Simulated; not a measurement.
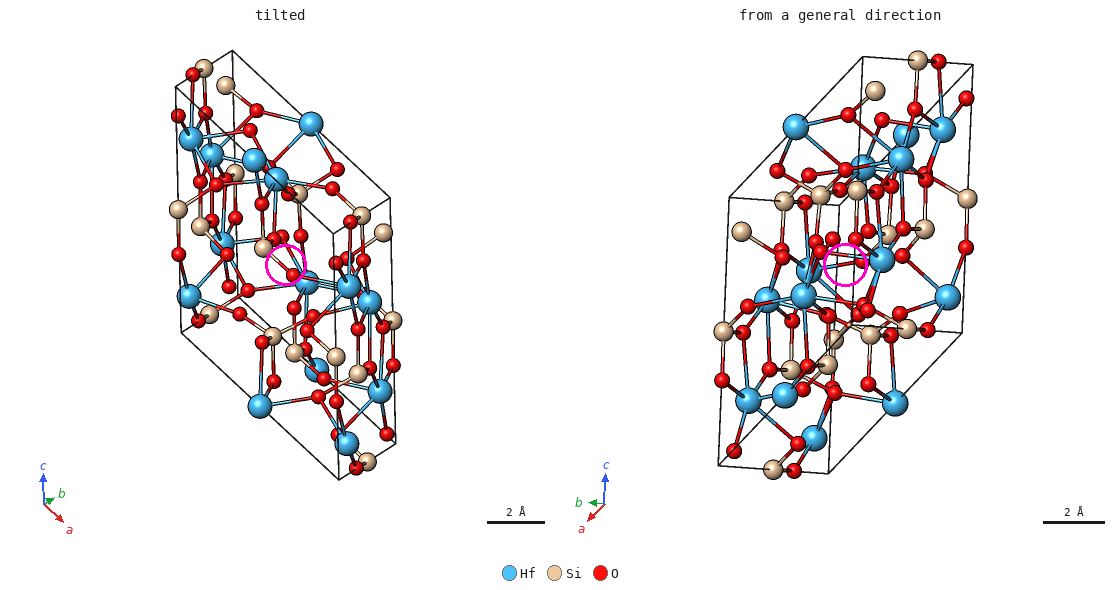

The image is a ball-and-stick drawing of a crystal, viewed slightly off an axis and from a general direction. Atoms at the boundary of the supercell (the box) are drawn once for each face, edge or corner they touch. The host is HfSiO4, in a cell of 48 sites, and the cell carries a charge of -1. A ring marks the defect's site.

> How does this supercell depart from the perfect host?

A hafnium vacancy. Around the empty site lie eight O at about 2.2 to 2.5 Å.

The calculation used DFT PBE, scalar-relativistic, plane waves, PAW, with wavefunction cutoff 420 eV, k-points on a 2×2×2 grid, Gaussian smearing of 0.01 eV, collinear spins.

> Does the defect carry a magnetic moment?

Yes, a net moment of 3.0 μB per cell in this solution.

The atoms were relaxed in the host's cell with the program, DFT PBE, scalar-relativistic, plane waves, PAW.

Timing: the PBE relaxation behind this (47 atoms in its input) took 1.9 min of wall time on 4 threads of AMD EPYC 9R45 (Zen 5), with a peak memory of 3 GiB. The machine was shared, so the time is rough. The program was a development build.
